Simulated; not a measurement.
# Sr2RuO4: a relaxation

Aim: for Sr2RuO4, find the bulk's equilibrium cell.

Program: an electronic-structure code. Level of theory: DFT LDA, scalar-relativistic, plane waves, PAW. These are calculated values, not measurements.

**Experimental background.**

From “Orbital-Degenerate Paramagnetic Metal Sr2MoO4: An Electronic Analogue to Sr2RuO4”, 2000, arxiv:cond-mat/0009470, for a powder of Sr2RuO4: lattice constant a 3.87073 ± 0.00002 Å; lattice constant c 12.7397 ± 0.0001 Å.

How close the calculation comes is told below.

## 1. The system as given

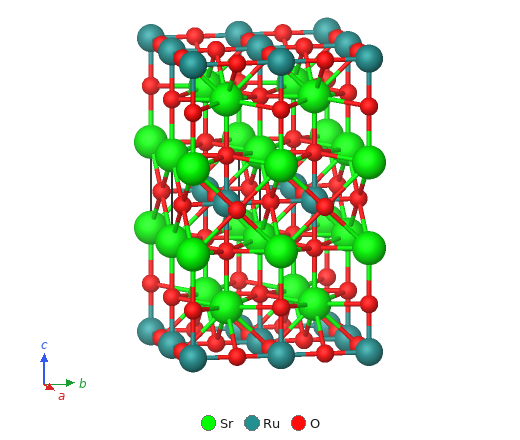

Start, viewed slightly off an axis; strontium green, ruthenium teal, oxygen red. 2×2×1 cells are drawn. Atoms on the faces are drawn again on the opposite ones. The cell drawn here is the conventional one.

Structure file:

```cif
data_structure
_symmetry_space_group_name_H-M 'I4/mmm'
_symmetry_Int_Tables_number 139
_cell_length_a 3.8710
_cell_length_b 3.8710
_cell_length_c 12.7020
_cell_angle_alpha 90.000
_cell_angle_beta 90.000
_cell_angle_gamma 90.000
_cell_volume 190.33
loop_
_atom_site_label
_atom_site_type_symbol
_atom_site_symmetry_multiplicity
_atom_site_Wyckoff_symbol
_atom_site_fract_x
_atom_site_fract_y
_atom_site_fract_z
_atom_site_occupancy
Sr1 Sr 4 e 0.00000 0.00000 0.35380 1
Ru1 Ru 2 a 0.00000 0.00000 0.00000 1
O1 O 4 c 0.00000 0.50000 0.00000 1
O2 O 4 e 0.00000 0.00000 0.16300 1
```

Source of the structure: the Crystallography Open Database.

## 2. Probe: one point at the start

Input file input.yaml:

```yaml
crystal:
  lattice:
    - [-1.9355, 1.9355, 6.351]
    - [1.9355, -1.9355, 6.351]
    - [1.9355, 1.9355, -6.351]
  atoms:
    - { symbol: Sr, position: [0.3538, 0.3538, 0.0] }
    - { symbol: Sr, position: [0.6462, 0.6462, 0.0] }
    - { symbol: Ru, position: [0.0, 0.0, 0.0], spin: 1.0 }
    - { symbol: O, position: [0.5, 0.0, 0.5] }
    - { symbol: O, position: [0.0, 0.5, 0.5] }
    - { symbol: O, position: [0.163, 0.163, 0.0] }
    - { symbol: O, position: [0.837, 0.837, 0.0] }
basis:
  ecutwfc: 420
kpoints:
  mp_grid: { grid: [6, 6, 6] }
hamiltonian:
  xc: lda
scf:
  occupations: { method: gaussian, width: 0.1 }
  lower_state_search: "off"
output:
  forces: true
  stress: true
  eigenvalues: true
  populations: true
magnetization:
  spin_polarized: true
```

Command:

```bash
dft run input.yaml --threads 2 --pin off --max-ram 5120MiB --backend cpu --events-out ev --progress --plain --runs-dir out
```

Log, cut to the lines that bear on the results:

```text
Warning: RAYON_NUM_THREADS=2 ignored (pool sized by the plan → 2); use --threads N
[...]
Pseudopotentials: kind: paw
Pseudopotential: Sr, paw, valence charge 10, recommended cutoff 420 eV (normal), Sr.paw
Pseudopotential: Ru, paw, valence charge 16, recommended cutoff 420 eV (normal), Ru.paw
Pseudopotential: O, paw, valence charge 6, recommended cutoff 420 eV (normal), O.paw
Functional definition: SPW92
[...]
Crystal: 7 atoms, lattice volume = 95.167 Å³
Basis set: ecut = 420 eV, 1905 PW (Γ), FFT grids on a1+a3, a2+a3, a3
Bands: 38, of which v1, the nominal top of the filled ones, is band 30 counted from 1 (29 counted from 0)
Symmetry: 16 space group operations
Space group: I4/mmm (ITA 139), of the structure as read, at distance tolerance 4.6e-5 Å
Magnetic group: BNS 139.531 (UNI 1191), of the structure as read, at distance tolerance 4.6e-5 Å
[...]
WARN: the starting moments were not kept: the SCF closed with an absolute magnetisation of 1.4e-5 μB, where they sum to 1 μB in size (1 site). That is at most 0.1 of that sum. Measured as dr2_m measures the in/out step, that magnetisation stands 7.3e-11 eV from none, at or under the [...]
  atom   2  Sr    -0.00000000     0.00000000     0.08362827
  atom   3  Ru     0.00000000     0.00000000     0.00000000
  atom   4  O      0.00000000     0.00000000     0.00000000
  atom   5  O      0.00000000    -0.00000000    -0.00000000
  atom   6  O     -0.00000000     0.00000000    -0.32320362
  atom   7  O     -0.00000000    -0.00000000     0.32320362
[...]
--- Stress (GPa, compression-positive) ---
       -8.524357      -0.000000      -0.000000
       -0.000000      -8.524357      -0.000000
       -0.000000      -0.000000      -7.486232
  P = ⅓ Tr σ = -8.1783 GPa (-81.783 kbar)
--- Band table (eV; the first three rows and the last of 60) ---
[...]
--- Löwdin populations: 7 sites ---
  site symbol       q [e]    m [muB]
     0     Sr      8.3126     0.0000
     1     Sr      8.3126     0.0000
     2     Ru     14.8990     0.0000
     3      O      6.7992     0.0000
     4      O      6.7992     0.0000
     5      O      7.0890     0.0000
     6      O      7.0890     0.0000
  spilling = 0.011655 (of n_electrons = 60.000000)
```

It took 8.8 s on 2 threads of Intel Xeon 6975P-C (Granite Rapids), shared host; peak memory 0.51 GiB.

By site:

```tsv
atom	Löwdin electrons
Sr1	8.31
Sr2	8.31
Ru3	14.90
O4	6.80
O5	6.80
O6	7.09
O7	7.09
```

The Löwdin counts miss 0.70 of the 60 electrons, which the atomic orbitals do not span, so they are no charges.

Read-out: pressure -8.2 GPa, largest force 0.32 eV/Å, gap on this mesh none (metal). Stress or forces are large, so a loose relaxation on a coarse mesh comes first.

[end of part 1 of 3]
